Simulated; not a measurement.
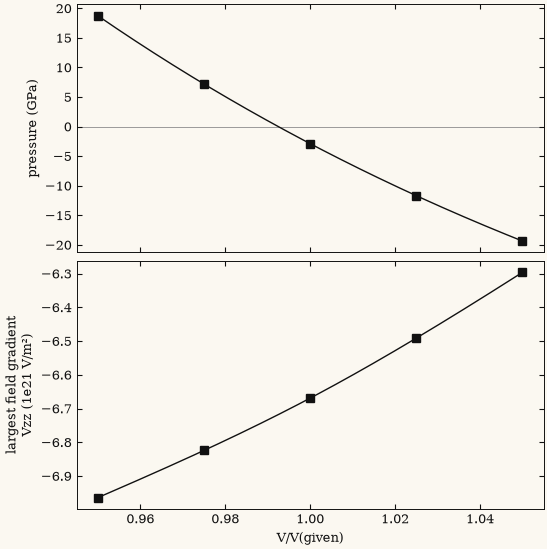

The figure shows the pressure and largest field gradient Vzz against V/V(given) for Re, space group P6_3/mmc (No. 194).

The given structure:
```cif
data_structure
_symmetry_space_group_name_H-M 'P 1'
_symmetry_Int_Tables_number 1
_cell_length_a 2.7653
_cell_length_b 2.7653
_cell_length_c 4.4736
_cell_angle_alpha 90.000
_cell_angle_beta 90.000
_cell_angle_gamma 120.000
_cell_volume 29.63
loop_
_atom_site_label
_atom_site_type_symbol
_atom_site_fract_x
_atom_site_fract_y
_atom_site_fract_z
_atom_site_occupancy
Re1 Re 0.33333 0.66667 0.25000 1
Re2 Re 0.66667 0.33333 0.75000 1
```

Calculation: periodic Kohn-Sham DFT of a crystal at fixed atoms, scaled to the stated factor times the given cell; pressure positive in compression. Level: r2SCAN.

- method: frozen-core PAW
- relativity: scalar
- k mesh: 14×14×8
- occupations: Fermi–Dirac
- smearing width: 0.08 eV
- wave cutoff: 500 eV
- PAW set: soft_2

V(given) is 14.81 Å³/atom.

Give the values behind the plot as a table.

```tsv
V/V(given)	pressure (GPa)	largest field gradient Vzz (1e21 V/m²)
0.950	18.8	-6.964
0.975	7.2	-6.824
1.000	-2.9	-6.669
1.025	-11.7	-6.491
1.050	-19.3	-6.296
```

Note: PAW files made with PBE; field gradient without spin-orbit coupling on heavy atoms; no gap: field gradients move with the k mesh; no spin-orbit coupling on heavy atoms; the atomic fractions, and in a volume scan the shape, are frozen while scaling, which makes layered, chain and framework solids too stiff.

Cost: 5 timed runs behind this (inputs of 2 atoms) took 21 to 69 s of wall time each (median 32 s), on one thread (processor not recorded). Launch command: `dft run input.yaml --threads 1 --pin off --max-ram 2048MiB --backend cpu --events-out ev --progress --plain --runs-dir out`. The program was a development build.
